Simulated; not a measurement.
CdTe and related structures: several calculations on one system

### Relaxation

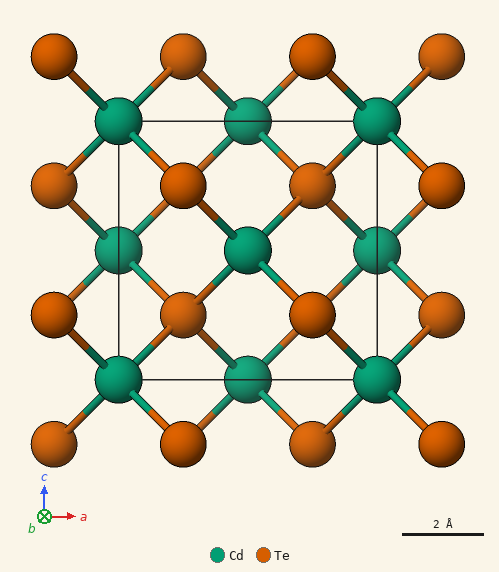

Starting structure of crystalline CdTe (set up in F-43m). Style: ball-and-stick. Shown: the conventional cell (4 times the calculation's cell), along the b axis. Lengths and directions refer to the drawn axes.

The calculation used DFT PBEsol, scalar-relativistic, plane waves, PAW.

Input file:
```yaml
crystal:
  lattice:
    - [0.0, 3.205, 3.205]
    - [3.205, 0.0, 3.205]
    - [3.205, 3.205, 0.0]
  atoms:
    - { symbol: Cd, position: [0.0, 0.0, 0.0] }
    - { symbol: Te, position: [0.75, 0.75, 0.75] }
basis:
  ecutwfc: 420
kpoints:
  mp_grid: { grid: [8, 8, 8] }
hamiltonian:
  xc: pbesol
scf:
  occupations: { method: gaussian, width: 0.02 }
output:
  forces: true
  stress: true
  eigenvalues: true
  write_density: true
  write_potential: true
  elf: true
  volumetric_format: npy
relax:
  adjacent_minimum: "off"
  f_tol: 0.005
  max_steps: 80
  cell: { stress_tol: 0.05 }
```

Launched with:
```bash
dft run input.yaml --threads 4 --pin off --max-ram 9216MiB --backend cpu --events-out ev --progress --plain --runs-dir out
```

Question: Predict the outcome.

Answer: Over 3 accepted moves (4 points after the start) the energy falls by 6.2 meV per atom. All forces vanish by symmetry, so only the cell relaxes. The pressure goes from 1.67 to 0.00 GPa. At 1 point the geometry stayed and the basis and grid were re-selected for the new cell (energy shift of 0.2 meV per atom at most each time). The atoms keep their places relative to the cell (all moves are under 0.005 Å). The drawn cell changes as follows: a = b = c 6.410 → 6.489 Å (+1.2 %); the volume changes by +3.8 %. Some distances before and after: Cd1–Te2 2.776 → 2.810 Å. The space group stays F-43m (No. 216). The run took 11 s on 4 threads of Arm Neoverse N1, on a shared host, peak memory 0.41 GiB.

The end point in the same view:

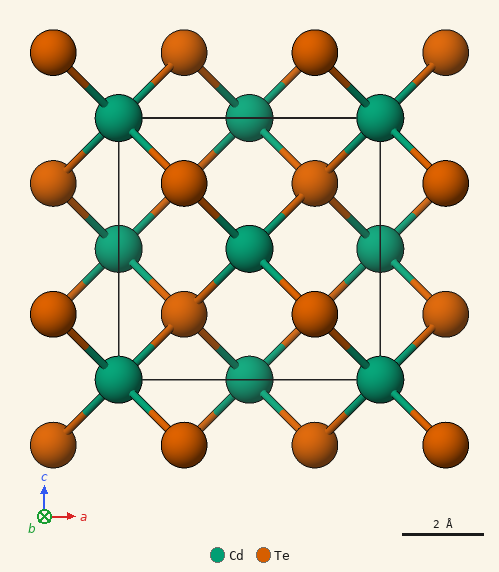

### Relaxation

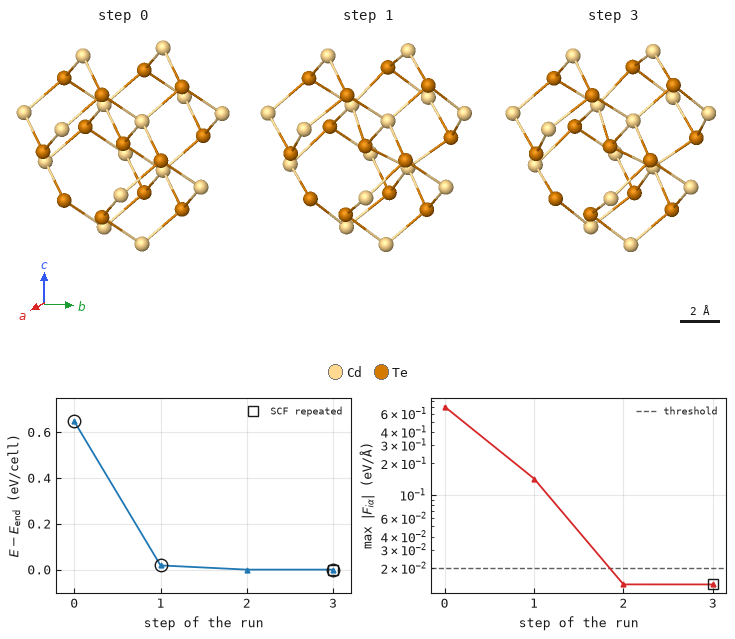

Frames of a relaxation of a defect cell of composition Cd$_{7}$Te$_{8}$ (cell charge −2), marked on the history of the run. Style: ball-and-stick. Shown: the atoms within 5.8 Å of the atom that moves most (axes of the conventional cell (4 times the calculation's cell)), slightly off an axis. Lengths and directions refer to the drawn axes.

Case: Cd vacancy, atoms relaxed.

Theory: DFT PBEsol, scalar-relativistic, plane waves, PAW.

Input file:
```yaml
crystal:
  lattice:
    - [0.0, 6.4893430479, -6.4893430479]
    - [6.4893430479, 6.4893430479, 0.0]
    - [6.4893430479, 0.0, -6.4893430479]
  atoms:
    - { symbol: Cd, position: [0.0, 0.5, 0.5] }
    - { symbol: Cd, position: [0.5, 0.0, 0.5] }
    - { symbol: Cd, position: [0.5, 0.5, 0.5] }
    - { symbol: Cd, position: [0.0, 0.0, 1.0] }
    - { symbol: Cd, position: [0.0, 0.5, 1.0] }
    - { symbol: Cd, position: [0.5, 0.0, 1.0] }
    - { symbol: Cd, position: [0.5, 0.5, 1.0] }
    - { symbol: Te, position: [0.125, 0.125, 0.125] }
    - { symbol: Te, position: [0.125, 0.625, 0.125] }
    - { symbol: Te, position: [0.625, 0.125, 0.125] }
    - { symbol: Te, position: [0.625, 0.625, 0.125] }
    - { symbol: Te, position: [0.125, 0.125, 0.625] }
    - { symbol: Te, position: [0.125, 0.625, 0.625] }
    - { symbol: Te, position: [0.625, 0.125, 0.625] }
    - { symbol: Te, position: [0.625, 0.625, 0.625] }
total_charge: -2
basis:
  ecutwfc: 420
kpoints:
  mp_grid: { grid: [4, 4, 4] }
hamiltonian:
  xc: pbesol
scf:
  occupations: { method: gaussian, width: 0.05 }
output:
  forces: true
  stress: true
  eigenvalues: true
  write_density: true
  write_potential: true
  elf: true
  volumetric_format: npy
relax:
  adjacent_minimum: "off"
  f_tol: 0.02
  max_steps: 50
```

Command:
```bash
dft run input.yaml --threads 4 --pin off --max-ram 9216MiB --backend cpu --events-out ev --progress --plain --runs-dir out
```

Question: Describe the path.

Answer: After 2 accepted moves (3 points after the start) the energy has fallen by 0.647 eV per cell of the calculation. The largest force component goes from 0.7 to 0.014 eV/Å. 1 step only repeated the SCF at the same geometry. The largest moves, 0.22 Å, are those of Te8, Te12, Te13 and Te14. Te8 goes along [1 −1 −1]. By element the largest moves are Te 0.22 Å, Cd 0.19 Å. The cell doesn't change. Near-neighbour distances that change, for instance: Cd1–Te9 2.810 → 2.912 Å, Cd7–Te10 2.810 → 2.844 Å, Cd1–Te12 2.810 → 2.798 Å. Bond angles that change, for instance: Te8–Cd4–Te12 109.5° → 124.2°, Cd1–Te13–Cd3 109.5° → 101.2°, Te9–Cd4–Te10 109.5° → 102.2°. The run took 3 min on 4 threads of Arm Neoverse N1, with other jobs on the host, peak memory 2.1 GiB. Energy changes below include the shifts from bases selected anew. From step 0 to 1: Te atoms move most (0.19 Å), energy −0.628 eV per cell of the calculation. From step 1 to 3: Cd atoms move most (0.04 Å), energy −18.4 meV per cell of the calculation.

```csv
step,"E − E(0), meV/atom","largest force component, eV/Å",note
0,0.00,0.6990,
1,-41.89,0.1433,
2,-43.12,0.0139,
3,-43.12,0.0139,"same geometry, SCF repeated"
```

Limits of the set-up: the cell is charged, on a uniform background, and energies carry no finite-size correction.

### Vacancy jump

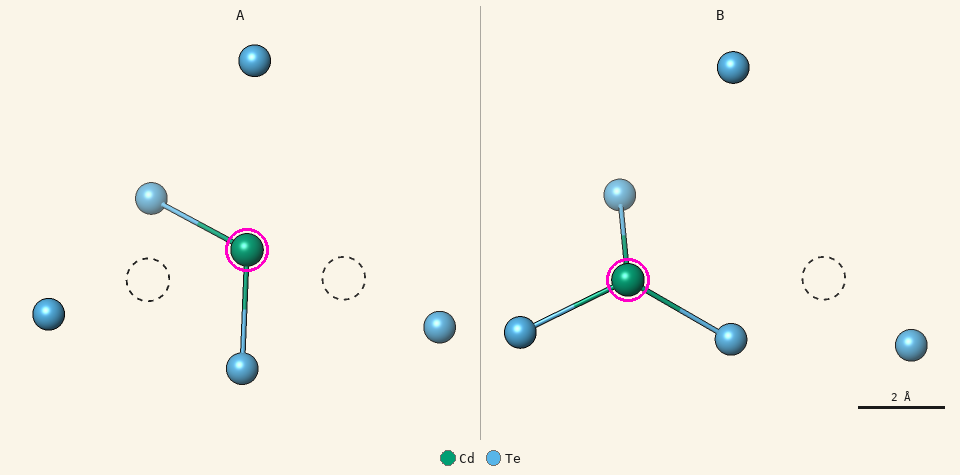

A vacancy jump of cadmium in CdTe (F-43m phase), in a cell of charge −2 (on a uniform background) with 15 atoms, whose images lie 9.2 Å apart. One frame is the relaxed vacancy; in the other the neighbouring Cd atom (ringed) was set half-way along its jump of 4.59 Å and all atoms were relaxed in the symmetry of that start. Dashed circles mark empty sites. A ball-and-stick model of the slice 3.8 Å thick through the jump, out to 5.1 Å from its middle, seen across the jump.

Computed with DFT PBEsol, scalar-relativistic, plane waves, PAW. Set-up: plane-wave cutoff 420 eV; k-point mesh 4 × 4 × 4; occupations gaussian; smearing width 0.05 eV; no spin polarisation; atoms relaxed in a fixed cell; force threshold 0.02 eV/Å.

What does the half-way point cost?

Answer. Frame A is the half-way start after relaxation. It lies 1.28 eV above the relaxed vacancy. The atom stays half-way, bowed 0.58 Å off the straight line. The symmetry of the start was kept and can hold it there, so for a path with one hump at the middle this is the barrier or an upper bound to it. There it has 5 Te as nearest neighbours, the closest at 2.78 Å. The gap on the mesh is 0.77 eV with the relaxed vacancy and 0.10 eV half-way.

Limits of the set-up: the cell is charged, on a uniform background, and energies carry no finite-size correction.
